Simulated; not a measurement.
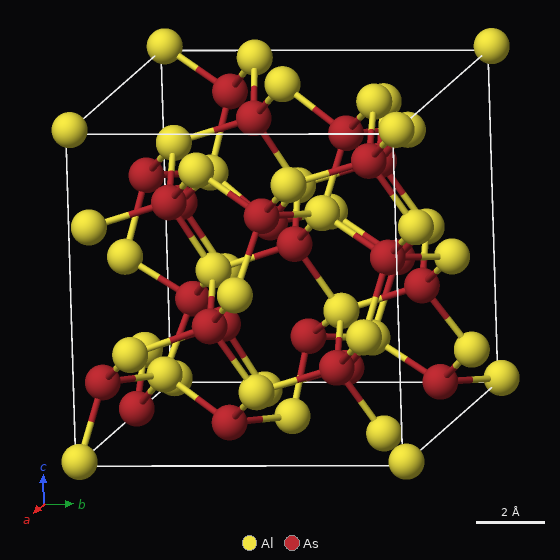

The crystal in a ball-and-stick representation, seen slightly off an axis. Lines trace the edges of the supercell. The host is AlAs, in a cell of 48 sites, and the cell carries a charge of -3.

> Identify the point defect.

An aluminium vacancy. Around the empty site lie four As at about 2.3 Å.

The numbers come from DFT PBE, scalar-relativistic, plane waves, PAW, using cutoff 420 eV, a 2×2×2 grid in reciprocal space, Gaussian smearing of 0.01 eV, collinear spins.

> Is there a net spin in the supercell?

No net moment in this solution.

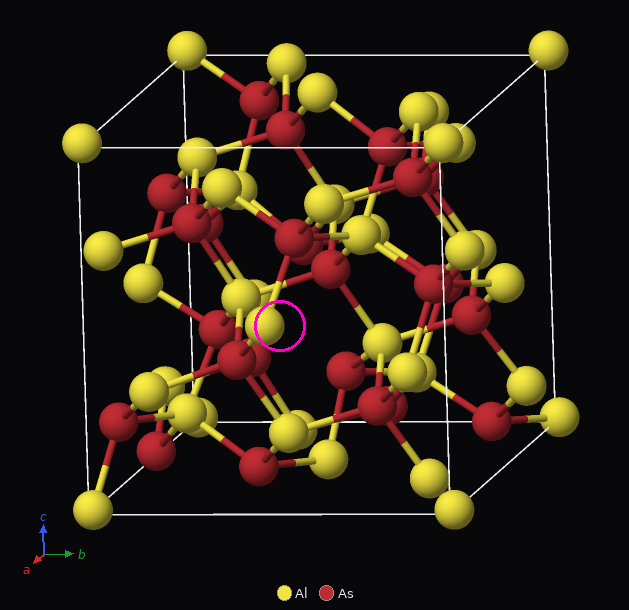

The same cell with a ring at the defect's site.

The atoms were relaxed in the host's cell with the program, DFT PBE, scalar-relativistic, plane waves, PAW.

Cost: the PBE relaxation behind this (47 atoms in its input) took 3.6 min of wall time on 4 threads (processor not recorded). The program was a development build.
